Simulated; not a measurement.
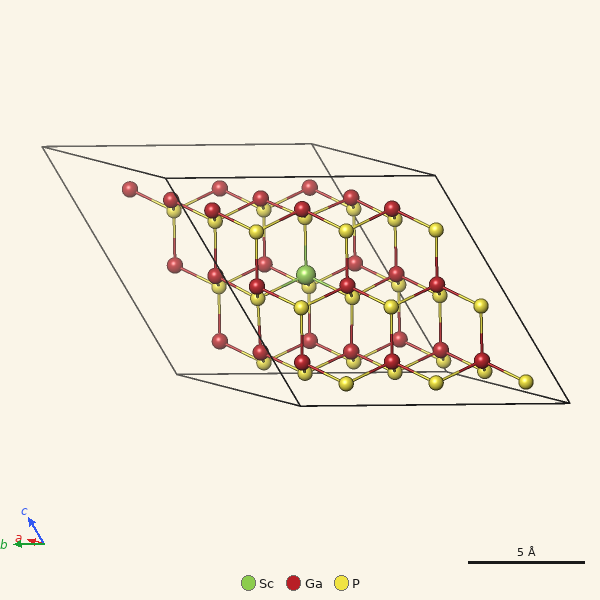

Drawn in the ball-and-stick manner and seen from a general direction. The supercell is drawn as a box. The host is GaP, in a cell of 54 sites, and the cell is neutral.

Q: Identify the point defect.

A: Scandium on a gallium site (a substitutional impurity). It is bonded to four P in a tetrahedral arrangement at about 2.5 Å.

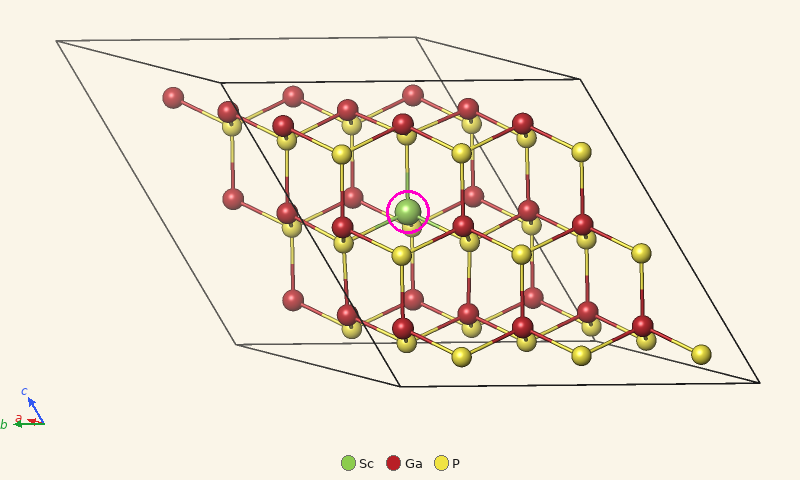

The same cell with a ring at the defect's site.

The atoms were relaxed in the host's cell with the program, DFT PBE, scalar-relativistic, plane waves, PAW.

Cost: the PBE relaxation behind this (54 atoms in its input) took 68 s on 8 threads of Arm Neoverse V1, with a peak memory of 4.9 GiB. The machine was shared, and the program was a development build.
